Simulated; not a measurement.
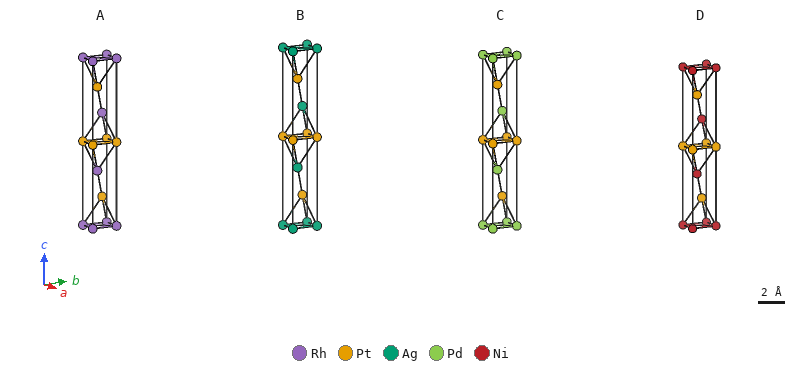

One structure type (space group R-3m for the parent) with different elements on its sites, each relaxed in cell and atoms to zero pressure (within 0.1 GPa). A ball-and-stick model of the conventional cell (3 times the calculation's cell), seen slightly off an axis. Lengths and directions refer to the drawn axes.

Computed with DFT PBEsol, scalar-relativistic, plane waves, PAW. Set-up: plane-wave cutoff 420 eV; k-point mesh 18 × 18 × 18; occupations gaussian; smearing width 0.1 eV. Spin polarisation is switched on in some of the runs only.

Give the formulas, and rank the crystals by volume per atom, smallest first.

Answer. D = NiPt (13.0 Å³), A = PtRh (14.3 Å³), C = PdPt (14.7 Å³), B = AgPt (15.6 Å³).

Which have a band gap?

Answer. PtRh: metallic; AgPt: metallic; PdPt: metallic; NiPt: metallic.

Cost: 4 of the runs behind this (PBEsol cell relaxation; inputs of 2 atoms) needed 92 s to 6.1 min of wall time each, on one thread (processor not recorded). The program was a development build.
